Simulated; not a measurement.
System: HgTe.

The calculation's input:

```
crystal:
  lattice:
    - [0.0, 3.2523125152, 3.2523125152]
    - [3.2523125152, 0.0, 3.2523125152]
    - [3.2523125152, 3.2523125152, 0.0]
  atoms:
    - { symbol: Hg, position: [0.0, 0.0, 0.0] }
    - { symbol: Te, position: [0.25, 0.25, 0.25] }
basis:
  ecutwfc: 500
kpoints:
  mp_grid: { grid: [12, 12, 12] }
hamiltonian:
  xc: r2scan
scf:
  occupations: { method: gaussian, width: 0.1 }
output:
  forces: true
  stress: true
  eigenvalues: true
  write_density: true
  write_potential: true
  elf: true
  volumetric_format: npy
```

Command:

```sh
dft run input.yaml --threads 2 --pin off --max-ram 5120MiB --backend cpu --events-out ev --progress --plain --runs-dir out
```

Below, planes, directions and counts refer to the conventional cell (a = 6.50 Å, b = 6.50 Å, c = 6.50 Å, α = 90.00°, β = 90.00°, γ = 90.00°).

Space group F-43m; changed on purpose from its base cell (volume × 0.97).

These are results of DFT r2SCAN, scalar-relativistic, plane waves, PAW, not measurements.

Predict the valence pseudo-density and electron localisation function between the atoms.

Answer. Hg–Te (2.82 Å): ρ is about 0.37 e/Å³ halfway; the ELF is about 0.45 at the midpoint and 0.25 at its lowest between the atoms.

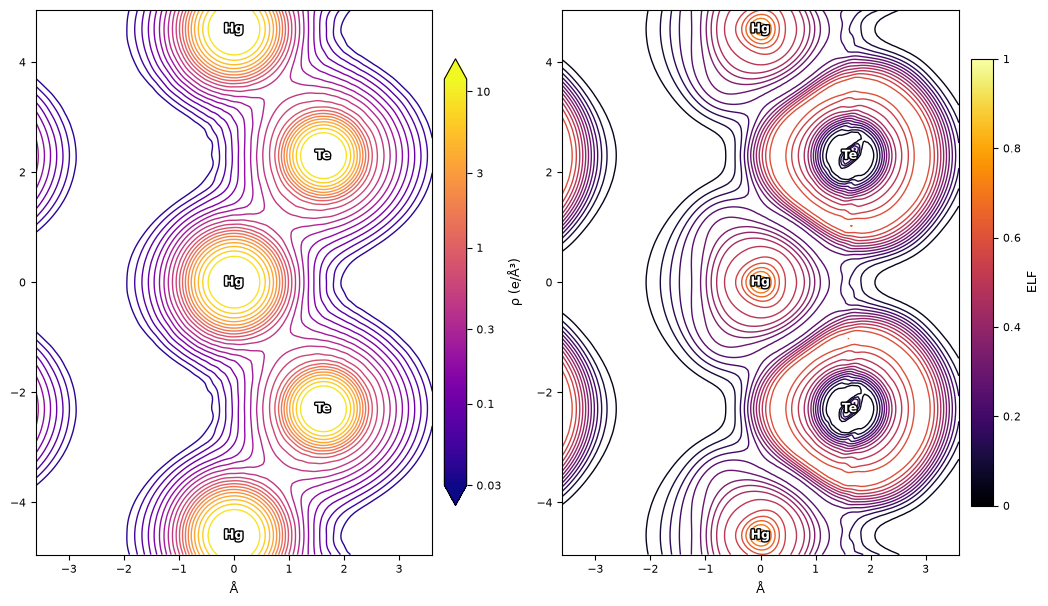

Computed valence pseudo-density and electron localisation function on the (110) plane of the conventional cell, in this order. 

In a PAW calculation such maps are meaningful between the atoms, not at the nuclei.

Cost: the r2SCAN single point behind this (2 atoms in its input) took 7.9 s on 2 threads of AMD EPYC 9R14 (Zen 4). The host was shared, so the time is rough. The program was a development build.
